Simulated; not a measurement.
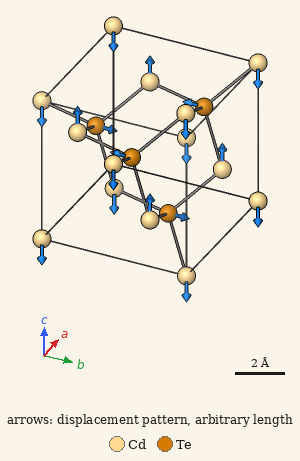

The lowest mode of crystalline CdTe, space group F-43m (No. 216), at the zone centre of a doubled cell. The blue arrows are the displacements of the atoms (eigenvector over the root of the mass), of arbitrary overall length and sign. Style: ball-and-stick. Shown: the conventional cell (2 times the calculation's cell), from a free direction. Lengths and directions refer to the drawn axes.

Theory: DFT PBE, scalar-relativistic, plane waves, PAW. Set-up: plane-wave cutoff 420 eV; k-point mesh 8 × 8 × 6; occupations gaussian; smearing width 0.05 eV; no spin polarisation.

Frequencies are those without the non-analytic (LO–TO) term.

> Is this crystal at a minimum with respect to the drawn distortion?

Yes: this softest mode has a real frequency, and so have all others here. That speaks for this wave vector alone: the rest of the zone isn't judged here. This is a doubly degenerate mode (one member of the set is drawn) at 35 cm⁻¹, the lowest level (the three translations aside). Atoms of one kind move against one another, with no net shift of any sublattice; it mainly bends the Cd–Te bonds; the kinetic energy is shared as Cd 63 %, Te 37 %. It changes sign from one half of the doubled cell to the other: it belongs to the zone boundary, q = (0, 1/2, 1/2) in the reciprocal vectors of the undoubled cell.

Timing: the PBE phonon run behind this took 2.1 min (wall time) on 2 threads of Arm Neoverse V2, with a peak memory of 1.1 GiB. Launch command: `dft run input.yaml --threads 2 --pin off --max-ram 5120MiB --backend cpu --events-out ev --progress --plain --runs-dir out`. The host was shared, and the program was a development build.
